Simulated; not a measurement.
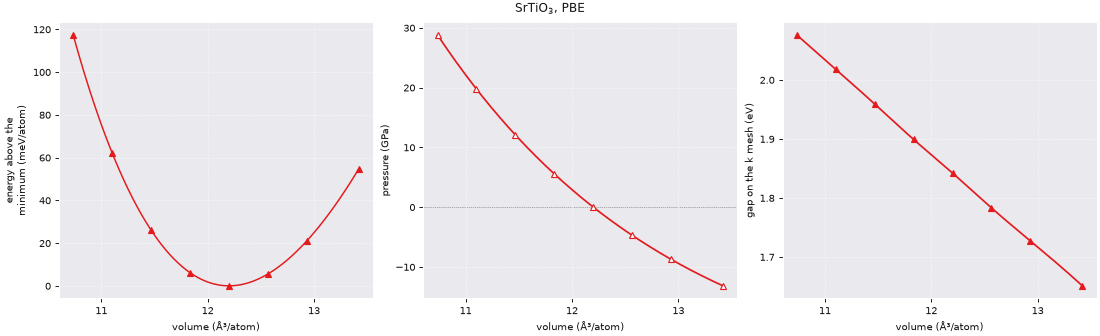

The figure shows the energy above the minimum, pressure and gap on the k mesh against volume for SrTiO₃, space group Pm-3m (No. 221).

Cell as given: a = 3.936 Å, b = 3.936 Å, c = 3.936 Å, α = 90.00°, β = 90.00°, γ = 90.00°; 5 atoms.

Calculation: third-order Birch-Murnaghan fit to density functional energies at scaled volumes of the given relaxed cell, shape and atoms relaxed at each volume (as far as symmetry leaves them free); energies count from the fitted minimum; plane waves with PAW datasets, Γ-centred k mesh. Level: PBE, no spin polarisation.

- wave cutoff: 420 eV
- k mesh: 8×8×8
- occupations: Gaussian
- smearing width: 0.02 eV

### How stiff is the solid, and where is its volume at rest?

A third-order Birch–Murnaghan fit gives V0 = 12.20 Å³/atom, B0 = 170 GPa and B′ = 4.4.

### How does the pressure vary with volume?

It falls from 28.79 GPa at volume 10.736 Å³/atom to −13.17 GPa at 13.420 Å³/atom, and changes sign near 12.20 Å³/atom.

### How does the gap on the k mesh respond?

It stays open and runs from 2.076 eV at volume 10.736 Å³/atom to 1.651 eV at 13.420 Å³/atom.

Wall time of the runs with 5 atoms in the input, where recorded: PBE single point (7 runs), 2.9 to 7 s each; PBE cell relaxation, 11 s. They ran on one thread of Intel Xeon at 2.7 GHz. Each time covers all that its run computed. The hosts were shared, and the program was a development build.
